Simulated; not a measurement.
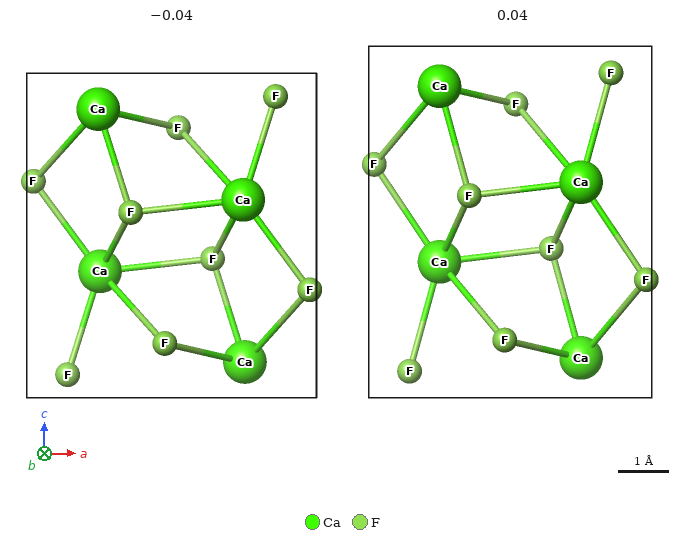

Solid CaF2 (set up in Pnma), under uniaxial strain along c (a, b and atoms relaxed), with energies (extrapolated to zero smearing) counted from the relaxed crystal, which is the row at zero. The picture shows the first and the last member. A ball-and-stick model of the cell of the calculation, seen along the b axis.

Computed with an electronic-structure code: DFT LDA, scalar-relativistic, plane waves, PAW. (plane-wave cutoff 420 eV; k-point mesh 4 × 8 × 4; occupations gaussian; smearing width 0.02 eV; no spin polarisation; force threshold 0.008 eV/Å)

```
strain  energy (meV/atom)  a (Å)  b (Å)  c (Å)  band gap (eV)
 −0.04               8.28  5.864  3.539  6.563           8.04
 −0.02               2.05  5.830  3.506  6.699           8.03
   0.0               0.00  5.796  3.479  6.836           7.99
  0.02                  ?      ?      ?      ?              ?
  0.04               7.41  5.730  3.439  7.109           7.89
```

Q: Estimate the missing row from the others, and compare with the calculation.

A: A parabola through three neighbouring rows (−0.02, 0.0, 0.04) gives, with Lagrange weights, (−0.3333)(2.05) + (1.0000)(0.00) + (0.3333)(7.41) = 1.79 meV/atom. The calculation gives 1.94 meV/atom (a = 5.763 Å, b = 3.456 Å, c = 6.973 Å). The estimate is 0.15 meV/atom too low. For the gap a parabola through the rows −0.02, 0.0, 0.04 gives 7.94 eV, and the calculation 7.96 eV (semilocal gaps, lower than measured ones as a rule). From the first member to the last: Ca–F 2.265 → 2.373 Å, Ca–F 2.191 → 2.294 Å, Ca–Ca 3.539 → 3.439 Å.

The whole series:

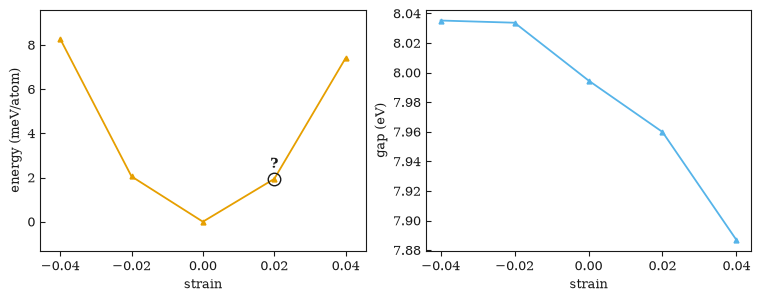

Whether another phase lies lower wasn't checked.

Wall time of the runs with 12 atoms in the input, where recorded: LDA single point, 7.7 s; LDA cell relaxation (4 runs), 56 to 65 s each. They ran on 2 threads of virtual AMD Turin (Zen 5). Launch command: `dft run input.yaml --threads 2 --pin off --max-ram 5120MiB --backend cpu --events-out ev --progress --plain --runs-dir out`. This isn't a like-for-like benchmark. The hosts were shared with other jobs. The program was a development build.
